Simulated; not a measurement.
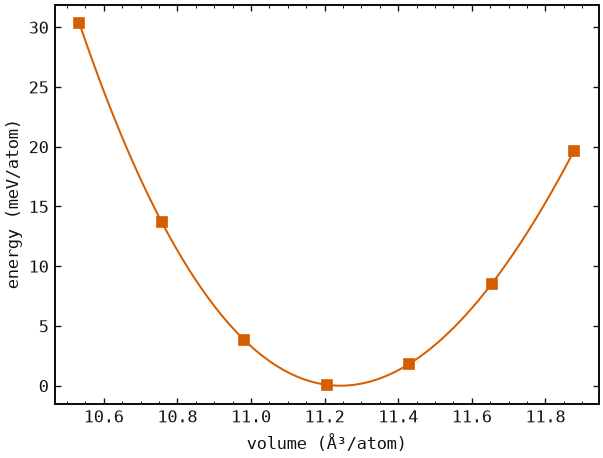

The picture above shows the energy against volume for AlCo, space group Pm-3m (No. 221).

Cell as given: a = 2.819 Å, b = 2.819 Å, c = 2.819 Å, α = 90.00°, β = 90.00°, γ = 90.00°; 2 atoms.

Calculation: plane-wave DFT, collinear spins; energies at scaled volumes of the given cell, shape and fractions fixed, counted from the fit's minimum, third-order Birch-Murnaghan fit. Level: PBEsol, collinear spin.

```json
{"setting": "k mesh", "value": "9×9×9"}
{"setting": "occupations", "value": "Fermi–Dirac"}
{"setting": "smearing width", "value": "0.05 eV"}
{"setting": "potentials", "value": "built-in PAW"}
{"setting": "wave cutoff", "value": "420 eV"}
{"setting": "density cutoff", "value": "1680 eV"}
```

This calculation gives: equilibrium volume 11.24 Å³/atom and bulk modulus 194 GPa.

Now Co is replaced by Ni on all its sites, which gives AlNi in the same structure. What happens?

The equilibrium volume rises from 11.24 to 11.72 Å³/atom (+4.3 %) and the bulk modulus falls from 194 to 174 GPa (−10 %).

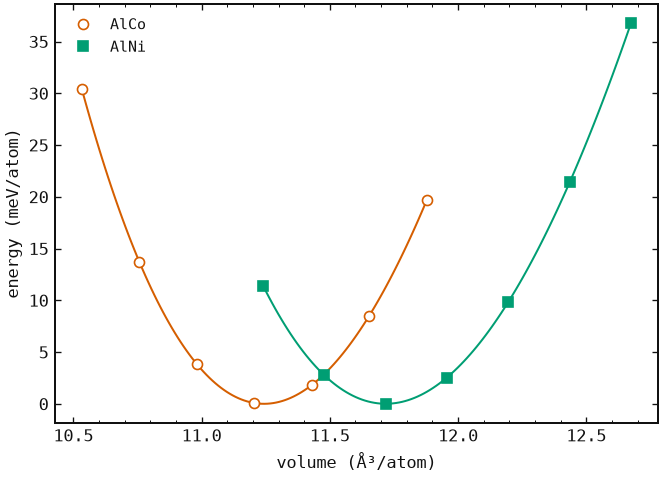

The two results together.

V0 and the bulk modulus come from third-order Birch–Murnaghan fits.

Run times: of two timed runs behind this (PBEsol equation of state; inputs of 2 atoms), the shorter needed 19 s of wall time and the longer 21 s, on one thread of Intel Xeon at 2.3 GHz. The hosts were shared, and the program was a development build.
